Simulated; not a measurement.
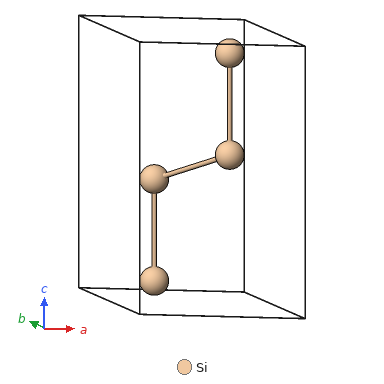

System: Si, space group P6_3/mmc (No. 194). The picture shows the cell.

Structure:
```
CELL_PARAMETERS angstrom
3.80198 0.00000 0.00000
-1.90099 3.29261 0.00000
0.00000 0.00000 6.28912
ATOMIC_POSITIONS crystal
Si 0.33333 0.66667 0.06303
Si 0.66667 0.33333 0.56303
Si 0.33333 0.66667 0.43697
Si 0.66667 0.33333 0.93697
```

Method: one atom of a crystal moved along a line, all else fixed, by plane-wave density functional theory with PAW datasets, free energies less that of the undisturbed cell; scalar-relativistic. Level: LDA, no spin polarisation.

- wave cutoff: 420 eV
- k mesh: 12×12×6
- occupations: Gaussian
- smearing width: 0.03 eV
- k shift: (0, 0, 0) (mesh steps)
- start: relaxed
- moved atom: 1
- direction: (0, 0, 1) (Cartesian unit vector)

Describe the result: the energy change and force along the direction (sum over moved atoms) against displacement. The displacement takes the values −0.45, −0.36, −0.27, −0.18, −0.09, 0.00, 0.18, 0.27, 0.36, 0.45 Å.

The energy rises on both sides of the starting structure, which is therefore the lowest of these points. The energy change is 0.92 eV/cell at displacement −0.45 Å and 2.22 eV/cell at 0.45 Å; the lowest computed point is at displacement 0.00 Å (0.00 eV/cell). The force along the direction (sum over moved atoms) falls from 3.0 eV/Å at displacement −0.45 Å to −12.0 eV/Å at 0.45 Å, and changes sign near 0.00 Å. The harmonic force constant k (E = k x²/2 near the start) is 14.8 eV/Å².

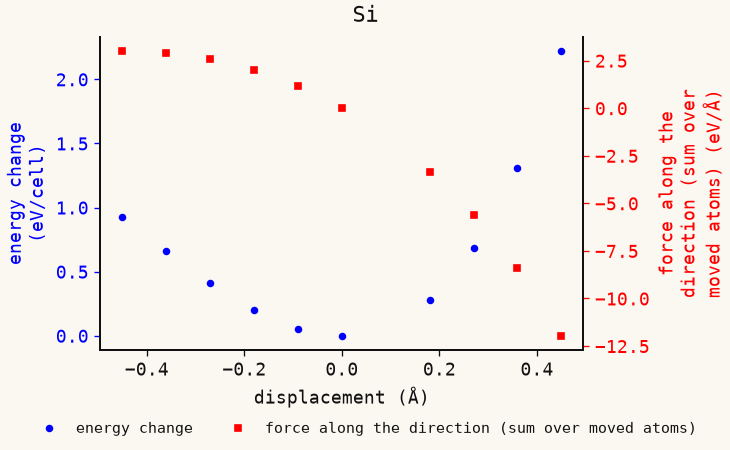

Caveats: gap closes along the scan on a mesh chosen for the insulator; narrow smearing for a metal.

Run times: 10 of the runs behind this (LDA single point; inputs of 4 atoms) needed 4.7 to 12 s of wall time each (median 8.2 s), on one thread of Intel Xeon Platinum 8375C (Ice Lake). Launch command: `dft run input.yaml --threads 1 --pin off --max-ram 2560MiB --backend cpu --events-out ev --progress --plain --runs-dir out`. The hosts were shared with other jobs. The program was a development build.
